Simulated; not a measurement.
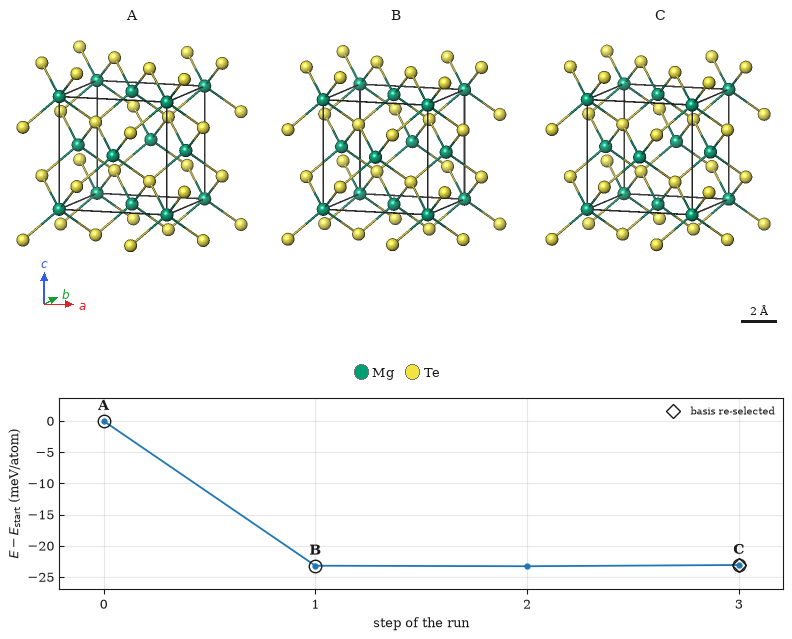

Frames of a relaxation of a crystal of MgTe (set up in F-43m), marked on the history of the run. A ball-and-stick model of the conventional cell (4 times the calculation's cell), seen slightly off an axis. Lengths and directions refer to the drawn axes.

Case: the second end member.

Level of theory: DFT PBE, scalar-relativistic, plane waves, PAW. (plane-wave cutoff 420 eV; k-point mesh 8 × 8 × 8; occupations gaussian; smearing width 0.02 eV; no spin polarisation; cell and atoms relaxed; force threshold 0.005 eV/Å; at most 80 steps)

What happens along the run?

Answer. No atom moves by more than 0.005 Å relative to the cell. The drawn cell changes as follows: a = b = c 6.689 → 6.511 Å (−2.7 %); the volume changes by −7.8 %. Near-neighbour distances that change, for instance: Mg–Te 2.896 → 2.819 Å. The space group stays F-43m (No. 216). Over 2 accepted moves (3 points after the start) the energy falls by 23.1 meV per atom. All forces vanish by symmetry, so only the cell relaxes. The pressure goes from −2.34 to −0.03 GPa. At 1 point the geometry stayed and the basis and grid were re-selected for the new cell (energy shift of 0.2 meV per atom at most each time). Energy changes below include the shifts from bases selected anew. From step 0 to 1: volume −8.3 %, energy −23.2 meV per atom. From step 1 to 3: volume +0.6 %, energy +0.1 meV per atom.

Timing: the PBE cell relaxation behind this (2 atoms in its input) took 7.5 s of wall time on 2 threads of Arm Neoverse V2, with a peak memory of 0.36 GiB. Launch command: `dft run input.yaml --threads 2 --pin off --max-ram 5120MiB --backend cpu --events-out ev --progress --plain --runs-dir out`. The host was shared with other jobs. The program was a development build.
